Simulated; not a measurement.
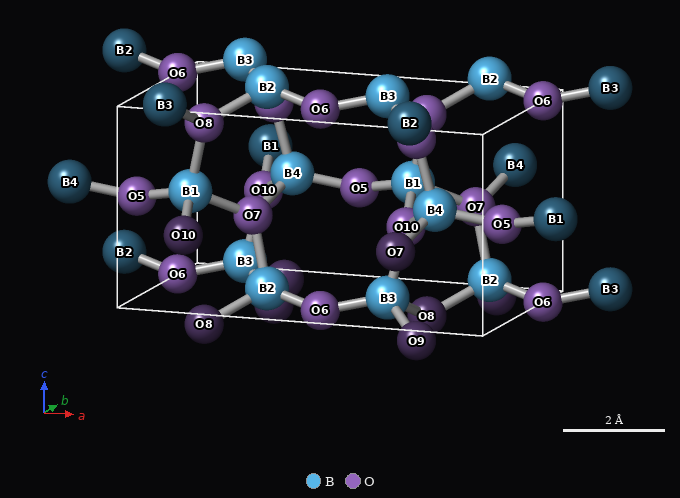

Fig. 1: The structure as given in the input (ball-and-stick view of the cell 2 times as large as that of the calculation, set on its symmetry axes, seen slightly off an axis; neighbours outside the cell are drawn fainter; atoms are numbered from 1 in the order of the input). Near neighbours in the crystal (not all of them lie inside the picture): B has 4 O at 1.37 to 1.50 Å; O has 2 B at 1.37 Å; O has 3 B at 1.48 to 1.50 Å.

## Geometry relaxation, with input and output: B₂O₃ (part 1 of 2)

- system: B₂O₃ (Cmc2₁, 10 atoms in the cell)
- method: DFT PBEsol, scalar-relativistic, plane waves, PAW, no spin polarisation

The structure derives from a Materials Project entry. Figures and captions count atoms from 1; the log counts them from 0 in places.

**Log**
```
Engine: dft, x86_64-unknown-linux-gnu
Pseudopotentials: kind: paw
Pseudopotential: B, paw, valence charge 3, recommended cutoff 420 eV (normal), B.paw
Pseudopotential: O, paw, valence charge 6, recommended cutoff 420 eV (normal), O.paw
Functional definition: PBEsol
  exchange = pbesol_x
  correlation = pbesol_c
Crystal: 10 atoms, lattice volume = 72.567 Å³
Basis set: ecut = 420 eV, 1427 PW (Γ), exchange–correlation on 64×64×60 points (8 copies of the dense FFT grid, shifted against one another)
Bands: 34, of which v1, the nominal top of the filled ones, is band 24 counted from 1 (23 counted from 0)
Symmetry: 4 space group operations
Space group: Cmc21 (ITA 36), of the structure as read, at distance tolerance 4.2e-5 Å
k-points: 52 of 216 (time reversal used)
Non-local potential: B, projectors of the file, l = 0: 2, l = 1: 2, l = 2: 1
Non-local potential: O, projectors of the file, l = 0: 2, l = 1: 2, l = 2: 1
PAW form: soft (Blöchl's): semilocal exchange-correlation on the pseudo side does not see the compensation charge
PAW frozen core: B, regenerated for the run's functional, and the local potential with it (the file was generated under x = pbe(κ = 0.804, μ = 0.2195149727645171), c = pbe(β = 0.06672455060314922))
PAW frozen core: O, regenerated for the run's functional, and the local potential with it (the file was generated under x = pbe(κ = 0.804, μ = 0.2195149727645171), c = pbe(β = 0.06672455060314922))
PAW one-centre angular grid: B, 110 points (default); XC on 64 Gauss nodes
PAW one-centre angular grid: O, 110 points (default); XC on 64 Gauss nodes
Initial density: superposition of atomic densities (neutral atoms: chi_scale 0, normalization atom), corrected by the library's trained network
Initial wavefunctions: pseudopotential atomic-orbital guess
Functional: x = pbesol(κ = 0.804, μ = 0.12345679012345678), c = pbesol(β = 0.046)
SCF iter   1: F=—  HF=-3984.893687 eV  |F-HF|=—  |Δ(HF+E_count)|=         —  Δρ=1.02e-2  dr2=4.64e-2  ethr=1.77e-3  ⟨swp⟩=6.1  Hψ=8060  notcnv=0  defer=4
preconditioner: auto → Resta (q_TF=auto, 2.547 Å⁻¹)  ε∞=3.3  [insulator: Δε(μ)=8.646 eV  Ē_g=19.706 eV  σ=0.020 eV  W_gap=1.00  n_scr=20 (ndim 8)  ℏωp=30.2 eV  f_vac=0.035  D(μ)=0.00/eV (n_scr^D=0)  ε∞_Penn≈3.3]
SCF iter   2: F=—  HF=-3984.881316 eV  |F-HF|=—  |Δ(HF+E_count)|=   1.24e-2  Δρ=2.35e-3  dr2=2.31e-3  ethr=9.66e-5  ⟨swp⟩=2.6  Hψ=3634  notcnv=0  defer=184
SCF iter   3: F=—  HF=-3984.881199 eV  |F-HF|=—  |Δ(HF+E_count)|=   1.16e-4  Δρ=1.04e-3  dr2=4.84e-4  ethr=4.82e-6  ⟨swp⟩=2.2  Hψ=2590  notcnv=0  defer=184
SCF iter   4: F=—  HF=-3984.881198 eV  |F-HF|=—  |Δ(HF+E_count)|=   8.11e-7  Δρ=1.61e-4  dr2=1.11e-5  ethr=1.01e-6  ⟨swp⟩=2.2  Hψ=2648  notcnv=0  defer=184
SCF iter   5: F=—  HF=-3984.881194 eV  |F-HF|=—  |Δ(HF+E_count)|=   4.39e-6  Δρ=6.76e-5  dr2=2.29e-6  ethr=2.31e-8  ⟨swp⟩=2.0  Hψ=2781  notcnv=0  defer=184
SCF iter   6: F=—  HF=-3984.881194 eV  |F-HF|=—  |Δ(HF+E_count)|=   2.67e-7  Δρ=1.96e-5  dr2=2.15e-7  ethr=4.77e-9  ⟨swp⟩=2.1  Hψ=2305  notcnv=0  defer=184
SCF iter   7: F=-3984.881194 eV  HF=-3984.881194 eV  |F-HF|=2.61e-9  |Δ(HF+E_count)|=   8.52e-8  Δρ=2.96e-6  dr2=5.25e-9  ethr=2.08e-10  ⟨swp⟩=14.5  Hψ=12179  notcnv=0
SCF 1 converged in 7 iterations: F = -3984.881194 eV  dr2 = 5.25e-9
  greatest PAW one-centre occupation: 0.863 electrons in one spin orbital (limit 2), on the O atom at site 5 (counted from 0), in its partial waves of l = 0
relax step   1: F+E_penalty+E_count = -3984.88119445 eV  Δ(F+E_penalty+E_count) = +0.000e0 eV  max|allowed force component| = 3.326e-1 eV/Å  Δτ_max = 0.0000 Å  P = +9.070 GPa  Ω = 72.567 Å³  fix = [volume]  reactions: volume +9.070 GPa  (7 SCF iters, dr2 threshold 1.00e-7 eV, accepted)
Initial density: handed on by an earlier stage of this run
Initial wavefunctions: those handed on with the density
iter 1 solved again at ethr=6.91e-6 eV; its pass at ethr=3.10e-3 eV (dr2=3.32e-3 eV) is discarded
SCF iter   1: F=—  HF=-3984.896447 eV  |F-HF|=—  |Δ(HF+E_count)|=         —  Δρ=3.17e-3  dr2=3.48e-3  ethr=6.91e-6  ⟨swp⟩=3.0  Hψ=8595  notcnv=0
preconditioner: auto → Resta (q_TF=auto, 2.547 Å⁻¹)  ε∞=3.3  [insulator: Δε(μ)=8.715 eV  Ē_g=19.713 eV  σ=0.020 eV  W_gap=1.00  n_scr=20 (ndim 8)  ℏωp=30.2 eV  f_vac=0.032  D(μ)=0.00/eV (n_scr^D=0)  ε∞_Penn≈3.3]
SCF iter   2: F=—  HF=-3984.895482 eV  |F-HF|=—  |Δ(HF+E_count)|=   9.64e-4  Δρ=1.57e-3  dr2=8.80e-4  ethr=6.91e-6  ⟨swp⟩=2.4  Hψ=2423  notcnv=0
SCF iter   3: F=—  HF=-3984.895203 eV  |F-HF|=—  |Δ(HF+E_count)|=   2.80e-4  Δρ=3.82e-4  dr2=6.39e-5  ethr=1.83e-6  ⟨swp⟩=2.0  Hψ=2573  notcnv=0
SCF iter   4: F=—  HF=-3984.895187 eV  |F-HF|=—  |Δ(HF+E_count)|=   1.59e-5  Δρ=8.63e-5  dr2=4.07e-6  ethr=1.33e-7  ⟨swp⟩=2.0  Hψ=2807  notcnv=0
SCF iter   5: F=-3984.895188 eV  HF=-3984.895188 eV  |F-HF|=1.21e-7  |Δ(HF+E_count)|=   9.34e-7  Δρ=3.58e-5  dr2=6.68e-7  ethr=2.08e-9  ⟨swp⟩=11.8  Hψ=13701  notcnv=0
SCF 2 converged in 5 iterations: F = -3984.895188 eV  dr2 = 6.68e-7
  greatest PAW one-centre occupation: 0.862 electrons in one spin orbital (limit 2), on the O atom at site 5 (counted from 0), in its partial waves of l = 0
relax step   2: F+E_penalty+E_count = -3984.89518754 eV  Δ(F+E_penalty+E_count) = -1.399e-2 eV  max|allowed force component| = 2.285e-1 eV/Å  Δτ_max = 0.0159 Å  P = +7.750 GPa  Ω = 72.567 Å³  energy of the carried Pulay correction = -8.270e-17 eV  fix = [volume]  reactions: volume +7.750 GPa  (5 SCF iters, dr2 threshold 1.00e-6 eV, accepted)
Basis set: ecut = 420 eV, 1423 PW (Γ), exchange–correlation on 64×64×60 points (8 copies of the dense FFT grid, shifted against one another)
iter 1 solved again at ethr=3.18e-5 eV; its pass at ethr=3.10e-3 eV (dr2=1.53e-2 eV) is discarded
SCF iter   1: F=—  HF=-3984.912941 eV  |F-HF|=—  |Δ(HF+E_count)|=         —  Δρ=6.95e-3  dr2=1.54e-2  ethr=3.18e-5  ⟨swp⟩=3.0  Hψ=8734  notcnv=0
preconditioner: auto → Resta (q_TF=auto, 2.547 Å⁻¹)  ε∞=3.4  [insulator: Δε(μ)=8.728 eV  Ē_g=19.614 eV  σ=0.020 eV  W_gap=1.00  n_scr=20 (ndim 8)  ℏωp=30.2 eV  f_vac=0.025  D(μ)=0.00/eV (n_scr^D=0)  ε∞_Penn≈3.4]
SCF iter   2: F=—  HF=-3984.908814 eV  |F-HF|=—  |Δ(HF+E_count)|=   4.13e-3  Δρ=3.49e-3  dr2=4.00e-3  ethr=3.18e-5  ⟨swp⟩=3.0  Hψ=2968  notcnv=0
SCF iter   3: F=—  HF=-3984.907579 eV  |F-HF|=—  |Δ(HF+E_count)|=   1.23e-3  Δρ=6.46e-4  dr2=1.86e-4  ethr=8.34e-6  ⟨swp⟩=2.1  Hψ=3072  notcnv=0
SCF iter   4: F=—  HF=-3984.907532 eV  |F-HF|=—  |Δ(HF+E_count)|=   4.76e-5  Δρ=1.57e-4  dr2=1.20e-5  ethr=3.87e-7  ⟨swp⟩=2.0  Hψ=2711  notcnv=0
SCF iter   5: F=-3984.907536 eV  HF=-3984.907536 eV  |F-HF|=5.11e-7  |Δ(HF+E_count)|=   4.12e-6  Δρ=3.03e-5  dr2=7.58e-7  ethr=2.08e-9  ⟨swp⟩=9.0  Hψ=13053  notcnv=0
SCF 3 converged in 5 iterations: F = -3984.907536 eV  dr2 = 7.58e-7
relax step   3: F+E_penalty+E_count = -3984.90753629 eV  Δ(F+E_penalty+E_count) = -1.235e-2 eV  max|allowed force component| = 6.404e-2 eV/Å  Δτ_max = 0.0338 Å  P = +5.111 GPa  Ω = 72.567 Å³  fix = [volume]  reactions: volume +5.111 GPa  (5 SCF iters, dr2 threshold 1.00e-6 eV, accepted)
iter 1 solved again at ethr=1.96e-6 eV; its pass at ethr=3.10e-3 eV (dr2=9.41e-4 eV) is discarded
SCF iter   1: F=—  HF=-3984.907605 eV  |F-HF|=—  |Δ(HF+E_count)|=         —  Δρ=1.66e-3  dr2=8.84e-4  ethr=1.96e-6  ⟨swp⟩=3.7  Hψ=9605  notcnv=0
preconditioner: auto → Resta (q_TF=auto, 2.547 Å⁻¹)  ε∞=3.4  [insulator: Δε(μ)=8.712 eV  Ē_g=19.611 eV  σ=0.020 eV  W_gap=1.00  n_scr=20 (ndim 8)  ℏωp=30.2 eV  f_vac=0.025  D(μ)=0.00/eV (n_scr^D=0)  ε∞_Penn≈3.4]
SCF iter   2: F=—  HF=-3984.907414 eV  |F-HF|=—  |Δ(HF+E_count)|=   1.91e-4  Δρ=8.03e-4  dr2=2.33e-4  ethr=1.84e-6  ⟨swp⟩=2.2  Hψ=2822  notcnv=0
SCF iter   3: F=—  HF=-3984.907360 eV  |F-HF|=—  |Δ(HF+E_count)|=   5.48e-5  Δρ=2.09e-4  dr2=2.01e-5  ethr=4.84e-7  ⟨swp⟩=2.3  Hψ=2613  notcnv=0
SCF iter   4: F=—  HF=-3984.907356 eV  |F-HF|=—  |Δ(HF+E_count)|=   3.70e-6  Δρ=4.76e-5  dr2=1.92e-6  ethr=4.18e-8  ⟨swp⟩=2.0  Hψ=2808  notcnv=0
SCF iter   5: F=-3984.907356 eV  HF=-3984.907356 eV  |F-HF|=1.34e-7  |Δ(HF+E_count)|=   2.46e-7  Δρ=2.54e-5  dr2=3.10e-7  ethr=1.63e-9  ⟨swp⟩=11.7  Hψ=13318  notcnv=0
SCF 4 converged in 5 iterations: F = -3984.907356 eV  dr2 = 3.10e-7
relax step   4: F+E_penalty+E_count = -3984.90735606 eV  Δ(F+E_penalty+E_count) = +1.802e-4 eV  max|allowed force component| = 1.196e-1 eV/Å  Δτ_max = 0.0086 Å  P = +4.839 GPa  Ω = 72.567 Å³  energy of the carried Pulay correction = -8.270e-17 eV  fix = [volume]  (5 SCF iters, dr2 threshold 7.81e-7 eV, rejected (line search))
iter 1 solved again at ethr=9.28e-7 eV; its pass at ethr=3.10e-3 eV (dr2=4.45e-4 eV) is discarded
SCF iter   1: F=—  HF=-3984.908764 eV  |F-HF|=—  |Δ(HF+E_count)|=         —  Δρ=1.12e-3  dr2=4.14e-4  ethr=9.28e-7  ⟨swp⟩=2.7  Hψ=8377  notcnv=0
preconditioner: auto → Resta (q_TF=auto, 2.547 Å⁻¹)  ε∞=3.4  [insulator: Δε(μ)=8.732 eV  Ē_g=19.616 eV  σ=0.020 eV  W_gap=1.00  n_scr=20 (ndim 8)  ℏωp=30.2 eV  f_vac=0.025  D(μ)=0.00/eV (n_scr^D=0)  ε∞_Penn≈3.4]
SCF iter   2: F=—  HF=-3984.908672 eV  |F-HF|=—  |Δ(HF+E_count)|=   9.22e-5  Δρ=5.33e-4  dr2=1.07e-4  ethr=8.61e-7  ⟨swp⟩=2.3  Hψ=2792  notcnv=0
SCF iter   3: F=—  HF=-3984.908648 eV  |F-HF|=—  |Δ(HF+E_count)|=   2.45e-5  Δρ=1.58e-4  dr2=1.11e-5  ethr=2.24e-7  ⟨swp⟩=2.4  Hψ=2631  notcnv=0
SCF iter   4: F=—  HF=-3984.908637 eV  |F-HF|=—  |Δ(HF+E_count)|=   1.02e-5  Δρ=3.44e-5  dr2=9.57e-7  ethr=2.32e-8  ⟨swp⟩=2.0  Hψ=2808  notcnv=0
SCF iter   5: F=—  HF=-3984.908640 eV  |F-HF|=—  |Δ(HF+E_count)|=   3.12e-6  Δρ=1.76e-5  dr2=1.45e-7  ethr=1.99e-9  ⟨swp⟩=2.3  Hψ=2720  notcnv=0
SCF iter   6: F=—  HF=-3984.908640 eV  |F-HF|=—  |Δ(HF+E_count)|=   1.30e-8  Δρ=3.75e-6  dr2=7.01e-9  ethr=3.02e-10  ⟨swp⟩=2.0  Hψ=2714  notcnv=0
SCF iter   7: F=-3984.908640 eV  HF=-3984.908640 eV  |F-HF|=4.63e-10  |Δ(HF+E_count)|=   6.91e-9  Δρ=7.07e-7  dr2=3.40e-10  ethr=1.00e-12  ⟨swp⟩=5.6  Hψ=9962  notcnv=0
SCF 5 converged in 7 iterations: F = -3984.908640 eV  dr2 = 3.40e-10
relax step   5: F+E_penalty+E_count = -3984.90864049 eV  Δ(F+E_penalty+E_count) = -1.104e-3 eV  max|allowed force component| = 1.756e-2 eV/Å  Δτ_max = 0.0031 Å  P = +5.012 GPa  Ω = 72.567 Å³  energy of the carried Pulay correction = +1.654e-16 eV  fix = [volume]  reactions: volume +5.012 GPa  (7 SCF iters, accepted)
iter 1 solved again at ethr=7.12e-8 eV; its pass at ethr=3.10e-3 eV (dr2=3.42e-5 eV) is discarded
SCF iter   1: F=—  HF=-3984.908744 eV  |F-HF|=—  |Δ(HF+E_count)|=         —  Δρ=3.18e-4  dr2=3.37e-5  ethr=7.12e-8  ⟨swp⟩=2.8  Hψ=8388  notcnv=0
preconditioner: auto → Resta (q_TF=auto, 2.547 Å⁻¹)  ε∞=3.4  [insulator: Δε(μ)=8.730 eV  Ē_g=19.614 eV  σ=0.020 eV  W_gap=1.00  n_scr=20 (ndim 8)  ℏωp=30.2 eV  f_vac=0.025  D(μ)=0.00/eV (n_scr^D=0)  ε∞_Penn≈3.4]
SCF iter   2: F=—  HF=-3984.908733 eV  |F-HF|=—  |Δ(HF+E_count)|=   1.15e-5  Δρ=1.61e-4  dr2=8.70e-6  ethr=7.02e-8  ⟨swp⟩=2.0  Hψ=2647  notcnv=0
SCF iter   3: F=—  HF=-3984.908725 eV  |F-HF|=—  |Δ(HF+E_count)|=   7.34e-6  Δρ=2.98e-5  dr2=3.95e-7  ethr=1.81e-8  ⟨swp⟩=2.3  Hψ=2624  notcnv=0
SCF iter   4: F=—  HF=-3984.908725 eV  |F-HF|=—  |Δ(HF+E_count)|=   8.28e-8  Δρ=7.28e-6  dr2=2.99e-8  ethr=8.23e-10  ⟨swp⟩=2.0  Hψ=2806  notcnv=0
SCF iter   5: F=-3984.908725 eV  HF=-3984.908725 eV  |F-HF|=1.27e-10  |Δ(HF+E_count)|=   4.29e-9  Δρ=2.14e-6  dr2=2.38e-9  ethr=4.01e-11  ⟨swp⟩=9.2  Hψ=10124  notcnv=0
SCF 6 converged in 5 iterations: F = -3984.908725 eV  dr2 = 2.38e-9
relax step   6: F+E_penalty+E_count = -3984.90872531 eV  Δ(F+E_penalty+E_count) = -8.482e-5 eV  max|allowed force component| = 1.117e-3 eV/Å  Δτ_max = 0.0016 Å  P = +4.973 GPa  Ω = 72.567 Å³  energy of the carried Pulay correction = +1.654e-16 eV  fix = [volume]  reactions: volume +4.973 GPa  (5 SCF iters, dr2 threshold 1.93e-8 eV, accepted)
Initial wavefunctions: pseudopotential atomic-orbital guess (no wavefunctions were taken with the density)
iter 1 solved again at ethr=6.24e-8 eV; its pass at ethr=3.10e-3 eV (dr2=2.99e-5 eV) is discarded
SCF iter   1: F=—  HF=-3984.908693 eV  |F-HF|=—  |Δ(HF+E_count)|=         —  Δρ=7.85e-5  dr2=2.07e-7  ethr=6.24e-8  ⟨swp⟩=3.4  Hψ=13318  notcnv=0
SCF iter   2: F=—  HF=-3984.908701 eV  |F-HF|=—  |Δ(HF+E_count)|=   7.42e-6  Δρ=3.99e-5  dr2=5.32e-8  ethr=4.30e-10  ⟨swp⟩=2.3  Hψ=2771  notcnv=0
SCF iter   3: F=—  HF=-3984.908706 eV  |F-HF|=—  |Δ(HF+E_count)|=   5.42e-6  Δρ=2.25e-6  dr2=2.18e-9  ethr=1.11e-10  ⟨swp⟩=2.8  Hψ=2990  notcnv=0
SCF iter   4: F=-3984.908706 eV  HF=-3984.908706 eV  |F-HF|=2.12e-10  |Δ(HF+E_count)|=  2.27e-12  Δρ=4.68e-7  dr2=6.36e-11  ethr=1.00e-12  ⟨swp⟩=8.0  Hψ=9071  notcnv=0
SCF 7 converged in 4 iterations: F = -3984.908706 eV  dr2 = 6.36e-11
relax step   7: F+E_penalty+E_count = -3984.90870616 eV  Δ(F+E_penalty+E_count) = +1.916e-5 eV  max|allowed force component| = 7.783e-4 eV/Å  Δτ_max = 0.0000 Å  P = +4.987 GPa  Ω = 72.567 Å³  fix = [volume]  reactions: volume +4.987 GPa  stress off target by 5.69e-2 GPa on what of the cell is left free  SCF on the basis re-selected at this cell (its energy is not comparable with the rows above)  (4 SCF iters)
```

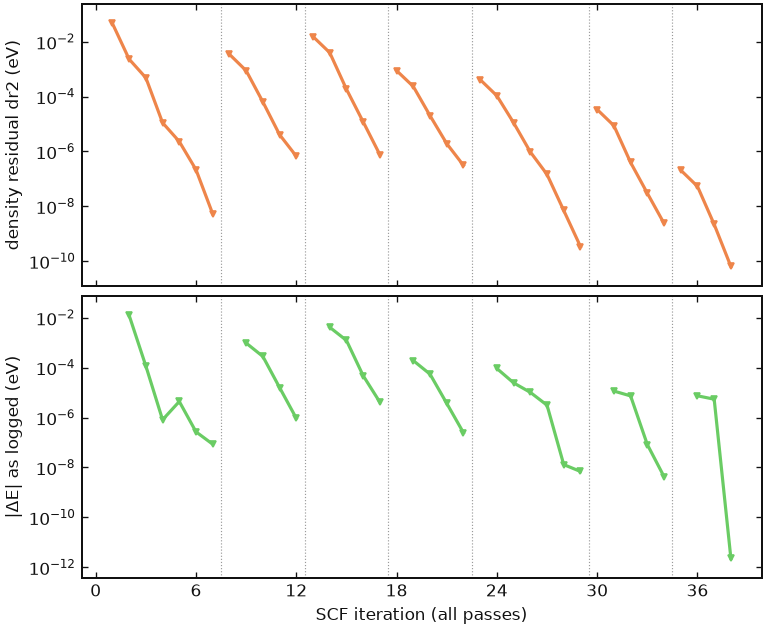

Fig. 2: Convergence of the self-consistent field: density residual dr2 and size of the energy change against the SCF iteration. The dotted lines part the SCF passes of the relaxation: geometry steps, rejected trials and re-solves on a re-selected basis. The 7 passes take 4 to 7 iterations each, 38 in all.

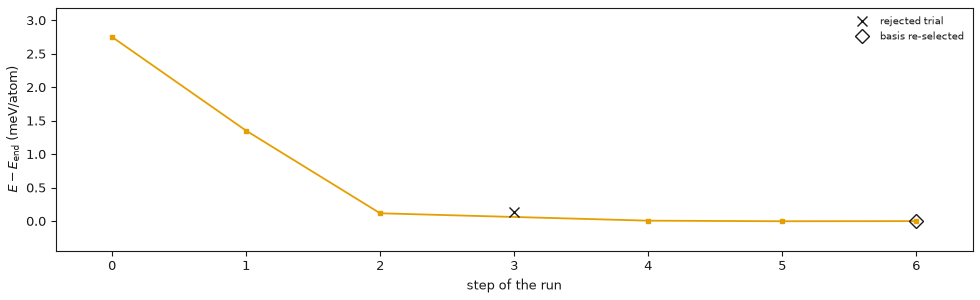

Fig. 3: Progress of the relaxation, step by step (the first geometry is step 0 here and step 1 in the log).

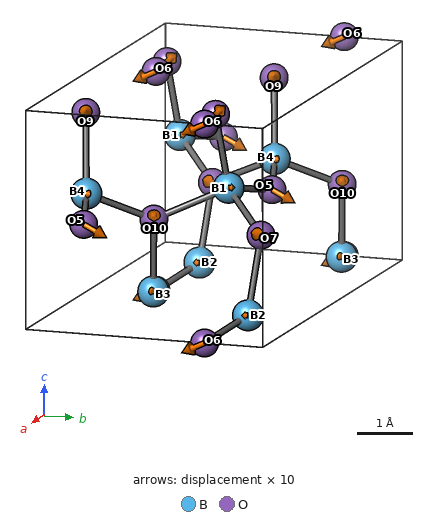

Fig. 4: The starting structure with the displacements (without the part carried along by the change of the cell) as orange arrows, magnified 10 times (ball-and-stick view of the cell 2 times as large as that of the calculation, set on its symmetry axes, seen slightly off an axis). Over 5 geometry steps the energy falls by 2.8 meV per atom. Largest force component: 0.33 eV/Å at the start, 0.00078 eV/Å at the end. The pressure goes from 9.07 to 4.99 GPa. The line search rejected the trial step at point 3 (counted from 0) and went back. The largest moves relative to the cell, 0.052 Å, are those of O5 and O6. Largest moves by element: O 0.052 Å, B 0.013 Å. The drawn cell changes at constant volume: a 7.747 → 7.758 Å (+0.1 %), b 4.578 → 4.562 Å (−0.3 %), c 4.093 → 4.101 Å (+0.2 %). Distances before and after: B1–O5 1.367 → 1.378 Å, B1–O8 1.482 → 1.491 Å, B1–O10 1.497 → 1.503 Å. Among the angles that change: B1–O5–B4 138.8° → 135.5°. The space group stays Cmc2_1 (No. 36). A last SCF at the same geometry on a re-selected plane-wave basis shifts the energy by +0.0 meV per atom. (Atoms are counted from 1 in the order of the input.)

The PBEsol fixed-volume relaxation behind this (10 atoms in its input) took 72 s of wall time on 4 threads of Intel Xeon at 2.5 GHz (Skylake/Cascade Lake), with a peak memory of 0.45 GiB. Launch command: `dft run input.yaml --threads 4 --pin off --max-ram 10240MiB --backend cpu --events-out ev --progress --plain --runs-dir out`. The host was shared, so the time is rough. The program was a development build.
